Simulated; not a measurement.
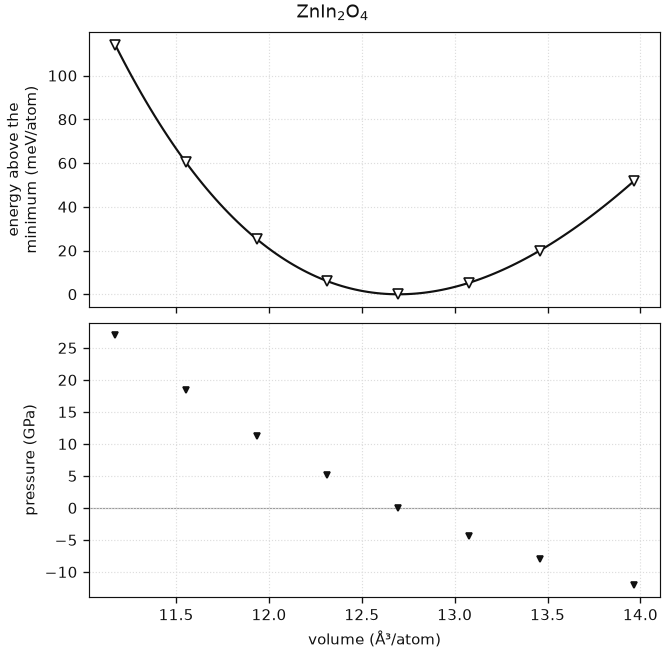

The picture above shows the energy above the minimum and pressure against volume for ZnIn₂O₄, space group Fd-3m (No. 227).

Cell as given: a = 6.311 Å, b = 6.311 Å, c = 6.311 Å, α = 60.00°, β = 60.00°, γ = 60.00°; 14 atoms.

How it was computed, with an electronic-structure code: third-order Birch-Murnaghan fit to density functional energies at scaled volumes of the given relaxed cell, shape and atoms relaxed at each volume (as far as symmetry leaves them free); energies count from the fitted minimum; plane waves with PAW datasets, Γ-centred k mesh. Level: r2SCAN, no spin polarisation.

wave cutoff 500 eV; k mesh 6×6×6; occupations Gaussian; smearing width 0.02 eV.

Tabulate the plotted points.

```tsv
volume (Å³/atom)	energy above the minimum (meV/atom)	pressure (GPa)
11.172	114.1	27.01
11.553	60.3	18.45
11.934	25.3	11.24
12.314	6.0	5.16
12.695	0.0	0.02
13.076	5.2	-4.31
13.457	20.0	-7.97
13.965	51.8	-11.96
```

Time and hardware: 8 of the runs behind this (inputs of 14 atoms) took 60 s to 1.7 min of wall time each (median 68 s), on 4 threads of Intel Xeon at 2.5 GHz (Skylake/Cascade Lake). The hosts were shared, so the times are rough. The program was a development build.
